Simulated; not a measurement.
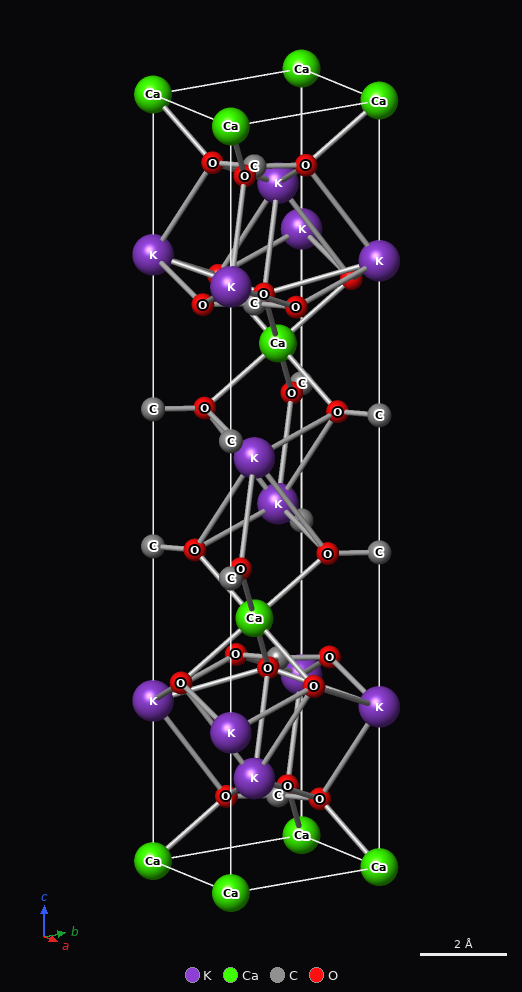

Structure drawing (ball-and-stick), viewed slightly off an axis. The edges of the conventional unit cell are marked. Cell: a = 5.36 Å, b = 5.36 Å, c = 18.07 Å, α = 90.00°, β = 90.00°, γ = 120.00°.

The model is a structure as deposited in the Crystallography Open Database, scaled to 98.5 % of the listed volume; its atoms and cell weren't optimised. It was run through an electronic-structure code as a DFT input.

Question: Characterise what is shown.

Answer: Chemical formula K$_{2}$CaC$_{2}$O$_{6}$. The structure has R-3m (No. 166) symmetry and a rhombohedral (trigonal R) lattice. There are 33 atoms in the cell: 6 K, 3 Ca, 6 C, 18 O. K is coordinated by nine O at about 2.8 to 3.0 Å. Each Ca has six O in an octahedral arrangement at about 2.3 Å. C is coordinated by three O in a trigonal planar arrangement at about 1.3 Å. Each O atom is coordinated by three K, one Ca and one C (about 2.8 to 3.0 Å to K, 2.3 Å to Ca, 1.3 Å to C). With all bonds counted the structure is a three-dimensional framework. Leaving out the bonds to Ca and K, what remains is separate CO3 groups.

Computational set-up: DFT, PAW plane waves, PBE, a kinetic-energy cutoff of 420 eV, k-points about 0.23 Å⁻¹ apart, Fermi-Dirac smearing of 0.064 eV, no spin polarisation.

Question: Does it come out as a metal, or with a gap?

Answer: An insulator at this level, with a gap of 4.49 eV on the k-mesh.

Question: List the Bader charges.

Answer: K +0.85 e; Ca +1.62 e; C +2.26 e; O -1.31 e.

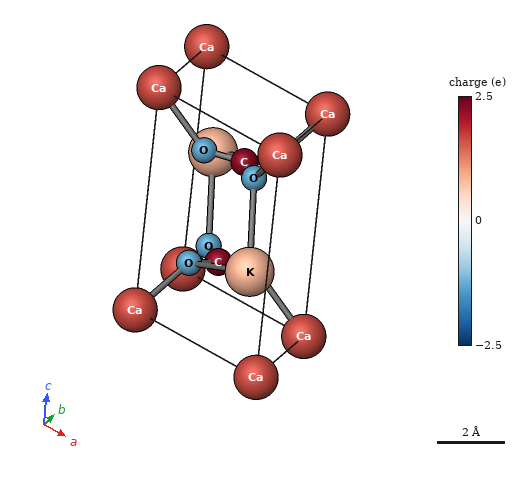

The atoms coloured by those charges. The run's cell of 11 atoms is drawn, so axes and origin can differ from the first picture.

Question: Do the forces and the stress vanish for this geometry?

Answer: No. The largest force is 1.20 eV/Å, on O. The pressure is 5.5 GPa, so the cell would expand.

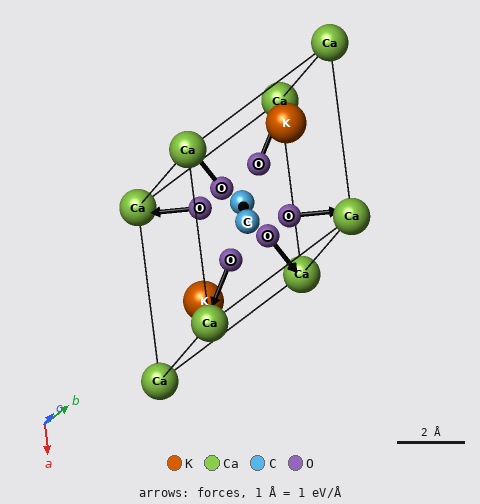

The forces as arrows. The run's cell of 11 atoms is drawn, so axes and origin can differ from the first picture.

Cost: the run behind this (11 atoms in its input) took 90 s (wall time) on one thread of Arm Neoverse V2. Launch command: `dft run input.yaml --threads 1 --pin off --max-ram 2560MiB --backend cpu --events-out ev --progress --plain --runs-dir out`. The host was shared with other jobs. The program was a development build.
